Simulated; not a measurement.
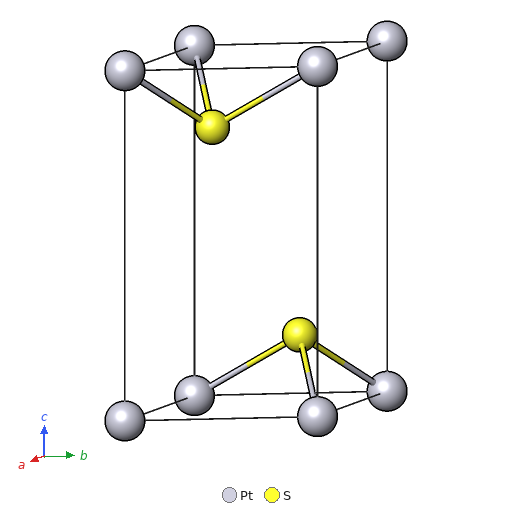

System: PtS₂, space group P-3m1 (No. 164). The picture shows the conventional cell.

Structure:
```yaml
crystal:
  lattice:
    - [3.57663, 0.00000, 0.00000]
    - [-1.78832, 3.09746, 0.00000]
    - [0.00000, 0.00000, 6.48315]
  atoms:
    - { symbol: Pt, position: [0.00000, 0.00000, 0.00000] }
    - { symbol: S, position: [0.33333, 0.66667, 0.18933] }
    - { symbol: S, position: [0.66667, 0.33333, 0.81067] }
```

Input of one of the runs behind the figure:
```
crystal:
  lattice:
    - [3.5766342997, 0.0, 0.0]
    - [-1.7883171498, 3.0974561636, 0.0]
    - [0.0, 0.0, 6.4831514405]
  atoms:
    - { symbol: Pt, position: [0.0, 0.0, 0.0] }
    - { symbol: S, position: [0.3333333333, 0.6666666667, 0.1893322439] }
    - { symbol: S, position: [0.6666666667, 0.3333333333, 0.8106677561] }
basis:
  ecutwfc: 420
kpoints:
  mp_grid: { grid: [12, 12, 4] }
hamiltonian:
  xc: pbe
scf:
  occupations: { method: gaussian, width: 0.02 }
output:
  forces: true
  stress: true
  eigenvalues: true
relax:
  adjacent_minimum: "off"
  f_tol: 0.005
  max_steps: 80
  cell: { stress_tol: 0.05 }
```

Launched with:
```bash
dft run input.yaml --threads 1 --pin off --max-ram 2560MiB --backend cpu --events-out ev --progress --plain --runs-dir out
```

Calculation: third-order Birch-Murnaghan fit to density functional energies at scaled volumes of the given relaxed cell, shape and atoms relaxed at each volume (as far as symmetry leaves them free); energies count from the fitted minimum; plane waves with PAW datasets, Γ-centred k mesh. Level: PBE, no spin polarisation.

```csv
setting,value
wave cutoff,420 eV
k mesh,12×12×4
occupations,Gaussian
smearing width,0.02 eV
```

Predict the energy above the minimum against volume. The volume takes the values 22.505, 23.223, 23.941, 24.659, 25.378 Å³/atom.

A third-order Birch–Murnaghan fit gives V0 = 23.95 Å³/atom, B0 = 1.61 GPa. The energy above the minimum is 0.6 meV/atom at volume 22.505 Å³/atom and 0.3 meV/atom at 25.378 Å³/atom; the lowest computed point is at volume 23.941 Å³/atom (0.0 meV/atom).

| volume (Å³/atom) | energy above the minimum (meV/atom) |
| --- | --- |
| 22.505 | 0.6 |
| 23.223 | 0.1 |
| 23.941 | 0.0 |
| 24.659 | 0.1 |
| 25.378 | 0.3 |

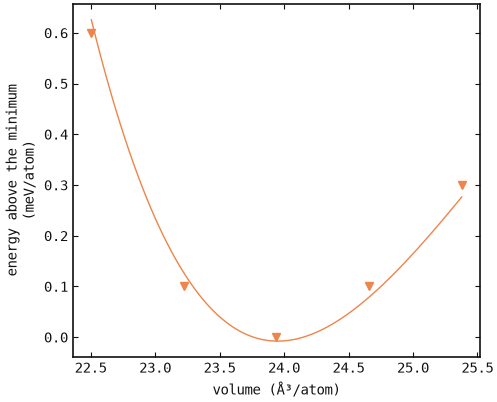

Caveats: pressure derivative unusual; weakly bound, no dispersion correction.

Wall-clock times with 3 atoms in the input, where recorded: PBE cell relaxation, 13 s on one thread of Arm Neoverse V1; PBE fixed-volume relaxation (4 runs), 37 to 41 s each on one thread of Intel Xeon at 2.5 GHz (Skylake/Cascade Lake). This isn't a like-for-like benchmark. The hosts were shared, and the program was a development build.
